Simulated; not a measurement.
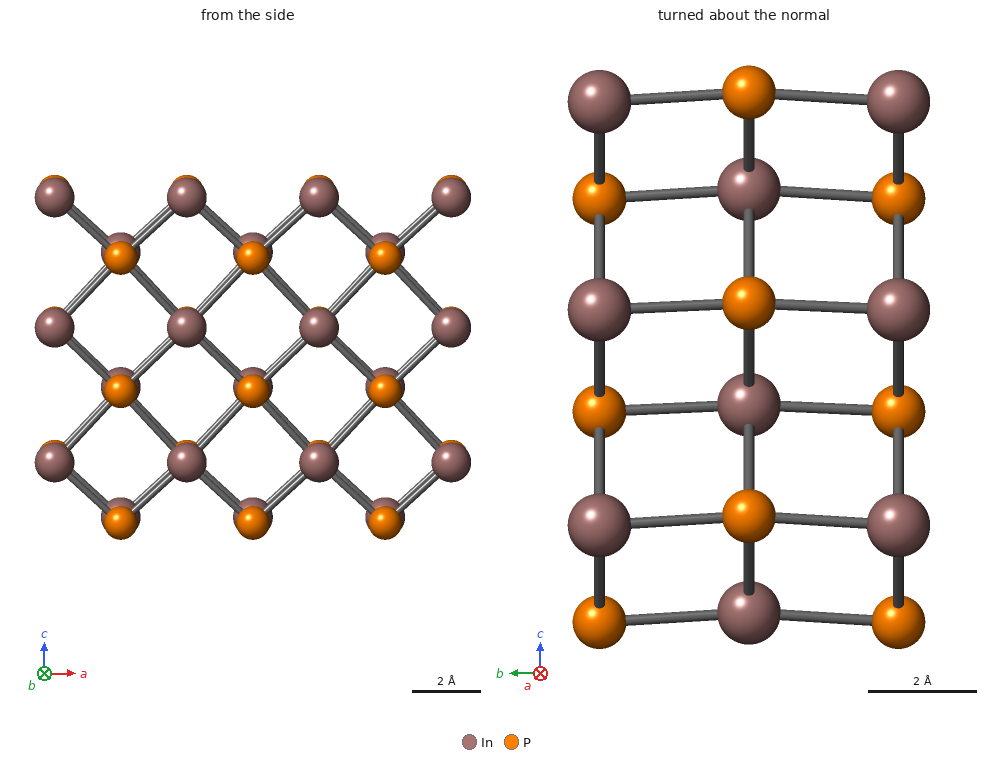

A ball-and-stick picture of a periodic slab, seen from the side and turned about the normal. The surface normal points up in side views; the vacuum is left out. 3×1 cells are drawn in the plane, with atoms at the edges repeated.

The cell holds 6 In, 6 P. The slab was cut from bulk InP (Fm-3m).

### With which atoms do the two faces end?

The top face ends in In and P, the bottom face in In and P. The two faces are alike.

### How far does the slab extend along the normal?

About 10 Å from the lowest to the highest atom.

### Give the sequence of planes from the top.

Six planes: InP / InP / InP / InP / InP / InP.

### What facet is shown?

(1 1 0).

Computational set-up: DFT PBE, scalar-relativistic, plane waves, PAW, a kinetic-energy cutoff of 420 eV, the zone sampled with 9×6×1 points, Gaussian smearing of 0.1 eV, no spin polarisation.

### Estimate the work function for the two faces.

4.75 eV on both faces.

Starting structure: a structure based on an entry of the Crystallography Open Database, from which, or from its relaxed cell, a slab was cut. The atoms were relaxed in a fixed cell with DFT PBE, scalar-relativistic, plane waves, PAW.

The PBE relaxation behind this (12 atoms in its input) took 7.6 min on one thread of Intel Xeon at 2.7 GHz, with a peak memory of 0.93 GiB. The command was `dft run input.yaml --threads 1 --pin off --max-ram 2560MiB --backend cpu --events-out ev --progress --plain --runs-dir out`. The host was shared, and the program was a development build.
